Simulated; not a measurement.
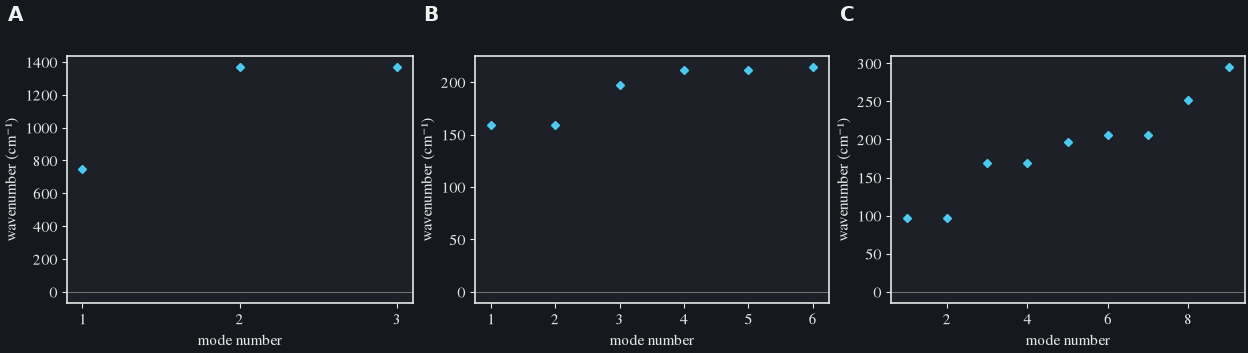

Each panel shows the zone-centre optical phonon frequencies (the three acoustic modes are left out) for one of these solids: Al₃Cu, P4/mmm (No. 123), 14.7 Å³/atom; BN, R3m (No. 160), 8.9 Å³/atom; PtSe₂, P-3m1 (No. 164), 20.2 Å³/atom.

Method: harmonic phonon frequencies at the zone centre with atoms at rest in the given cell, without the long-range term of polar modes, the three translations left out, imaginary frequencies are negative; plane waves with PAW datasets, Γ-centred k mesh. Level: PBEsol, no spin polarisation.

**Match the panels to the solids.**

A is BN (modes from 744.9 to 1367.8 cm⁻¹); B is PtSe₂ (modes from 159.0 to 214.2 cm⁻¹); C is Al₃Cu (modes from 97.1 to 294.8 cm⁻¹).

For Al₃Cu, limits of the calculation: metal sensitive to the k mesh.

For BN, limits of the calculation: structure snapped to symmetry; symmetry narrowed by fft grid.

For PtSe₂, limits of the calculation: metal sensitive to the k mesh.

Timing: 3 timed runs behind this (PBEsol phonon) needed 98 s to 2.9 min of wall time each, on one thread of AMD EPYC 7R43 (Zen 3) or Intel Xeon Platinum 8488C (Sapphire Rapids). The hosts were shared, so the times are rough. The program was a development build.
